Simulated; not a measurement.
# Run report: CoPd, single-point calculation (part 1 of 3)

The run: single-point calculation of CoPd (2 atoms in the cell). Method and program: DFT, PBEsol+U, all-electron LAPW, scalar-relativistic, Ueff = 3 eV on Co d, spin-polarised.

The structure derives from a Materials Project entry. It belongs to a series of runs on one base structure; here: U = 3 eV on Co d, LAPW. Figures and captions count atoms from 1; the log counts them from 0 in places.

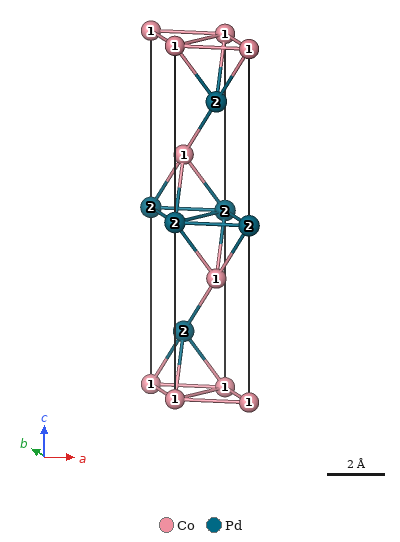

**Figure 1.** The structure as given in the input (ball-and-stick view of the cell 3 times as large as that of the calculation, set on its symmetry axes, seen slightly off an axis; atoms are numbered from 1 in the order of the input).

**Summary**

```json
{"quantity": "outcome", "value": "converged"}
{"quantity": "space group (tolerance 0.01 Å)", "value": "R-3m (166)"}
{"quantity": "electrons in bands", "value": "45"}
{"quantity": "free energy", "value": "−175123.0540 eV"}
{"quantity": "Fermi energy", "value": "19.452 eV"}
{"quantity": "net moment of the cell", "value": "2.17 μB"}
{"quantity": "integrated absolute moment", "value": "2.25 μB"}
{"quantity": "pressure", "value": "0.87 GPa"}
{"quantity": "electronic character", "value": "metal"}
{"quantity": "largest force (length of the vector)", "value": "under 0.001 eV/Å"}
{"quantity": "hardware", "value": "1 thread of Intel Xeon (Sapphire Rapids), 64 GiB of memory available, shared host"}
{"quantity": "wall time", "value": "7.1 min"}
{"quantity": "peak memory", "value": "2.3 GiB"}
```

**Remarks**

Notes on the run: the search outside the symmetry group is no proof of a minimum.

**Input file**
```yaml
crystal:
  lattice:
    - [1.3459330638, 0.7770748167, 4.2939193827]
    - [-1.3459330638, 0.7770748167, 4.2939193827]
    - [0.0, -1.5541496334, 4.2939193827]
  atoms:
    - { symbol: Co, position: [0.0, 0.0, 0.0], spin: 2.0 }
    - { symbol: Pd, position: [0.5, 0.5, 0.5] }
magnetization:
  spin_polarized: true
kpoints:
  mp_grid: { grid: [14, 14, 14] }
scf:
  occupations: { method: fermi_dirac, width: 0.1 }
hamiltonian:
  xc: pbesol
  pseudopotentials: { kind: all_electron, lapw: { basis_error: 0.001 } }
  hubbard: { sites: [{ species: Co, l: d, u_eff: 3 }] }
output:
  forces: true
  stress: true
  eigenvalues: true
  hubbard: { sites: [{ species: Co, l: d }, { species: Pd, l: d }] }
  populations: true
  dos: { projected: true, de: 0.1, e_range: [-10, 8] }
```

Command:
```bash
dft run input.yaml --threads 1 --pin off --max-ram 3072MiB --backend cpu --events-out ev --progress --plain --runs-dir out
```

**Log**
```
Co: projections on atomic orbitals take those of the free atom 1s2 2s2 2p6 3s2 3p6 3d7 4s2, of charge +0.00 (hamiltonian.pseudopotentials.projection_atoms)
Pd: projections on atomic orbitals take those of the free atom 1s2 2s2 2p6 3s2 3p6 3d10 4s2 4p6 4d10, of charge +0.00 (hamiltonian.pseudopotentials.projection_atoms)
LAPW: plane waves up to 8.573 Å⁻¹, error target 1.0e-3 eV per atom; small_component_spin mean_spin; Co in spheres of 1.305 Å, 17 of its electrons in bands, Dirac shells []; Pd in spheres of 1.346 Å, 28 of its electrons in bands, Dirac shells [] (how accurate: hamiltonian.pseudopotentials.lapw.basis_error, Limitations)
Engine: dft, x86_64-unknown-linux-gnu
Pseudopotentials: kind: all_electron
Pseudopotential: Co, LAPW, valence charge 17, lapw/all_electron/scalar/gaussian/Co, Koelling and Harmon's equation, gaussian nucleus
Pseudopotential: Pd, LAPW, valence charge 28, lapw/all_electron/scalar/gaussian/Pd, Koelling and Harmon's equation, gaussian nucleus
Functional definition: PBEsol
  exchange = pbesol_x
  correlation = pbesol_c
Crystal: 2 atoms, lattice volume = 26.946 Å³
Basis set: ecut = 280.03796648679156 eV, 275 PW (Γ), FFT grids on a1−a3, a2−a3, a3, exchange–correlation at level 2
Bands: 29, of which v1, the nominal top of the filled ones, is band 23 counted from 1 (22 counted from 0)
Symmetry: 12 space group operations
Space group: R-3m (ITA 166), of the structure as read, at distance tolerance 3.0e-5 Å
Magnetic group: BNS 166.97 (UNI 1327), of the structure as read, at distance tolerance 3.0e-5 Å
k-points: 288 of 2744
Non-local potential: Co, projectors of the file, none
Non-local potential: Pd, projectors of the file, none
Initial density: superposition of atomic densities (chi_scale 0.1, normalization cell)
Starting moments: Σ|m| = 2 μB on 1 of 2 sites
Initial wavefunctions: plane waves of lowest kinetic energy (no species holds an atomic orbital)
Functional: x = pbesol(κ = 0.804, μ = 0.12345679012345678), c = pbesol(β = 0.046)
```
